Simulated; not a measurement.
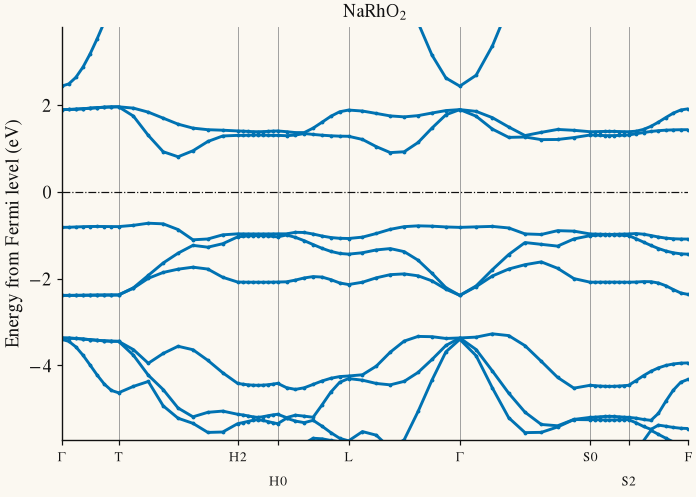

Band structure. Energies are counted from the Fermi level. The path runs straight from each named point to the next.

System: NaRhO$_{2}$, space group R-3m, 4 atoms in the cell.

```cif
data_structure
_symmetry_space_group_name_H-M 'R-3m:H'
_symmetry_Int_Tables_number 166
_cell_length_a 3.0971
_cell_length_b 3.0971
_cell_length_c 15.5275
_cell_angle_alpha 90.000
_cell_angle_beta 90.000
_cell_angle_gamma 120.000
_cell_volume 128.99
loop_
_atom_site_label
_atom_site_type_symbol
_atom_site_symmetry_multiplicity
_atom_site_Wyckoff_symbol
_atom_site_fract_x
_atom_site_fract_y
_atom_site_fract_z
_atom_site_occupancy
Na1 Na 3 a 0.00000 0.00000 0.00000 1
Rh1 Rh 3 b 0.66667 0.33333 0.83333 1
O1 O 6 c 0.33333 0.66667 0.90067 1
```

Level of theory: DFT, PBE, all-electron PAW with datasets made for the crystal, scalar-relativistic, no spin polarisation, 15×15×15 k mesh, Fermi-Dirac smearing of 0.05 eV.

Question: Is there a gap? Give its size, its kind and where the band edges lie.

Answer: The bands leave a gap. The gap along this path is 1.53 eV and indirect, from the valence-band top between T and H2 to the conduction-band bottom between T and H2; the smallest direct gap is 1.66 eV, between T and H2. Points of the k mesh off the path narrow it to 1.31 eV.

Question: What are the direct gaps at Γ, H2 and S0?

Answer: The direct gaps are 2.71 eV at Γ, 2.27 eV at H2 and 2.28 eV at S0.

Question: How much do the top valence band and the lowest conduction band disperse along the path?

Answer: The top valence band spans 0.4 eV and the lowest conduction band 1.2 eV.

The cell is at 5 GPa in this functional.

Cost: the run behind this (4 atoms in its input) took 1.9 min (wall time) on one thread (processor not recorded). The program was a development build.
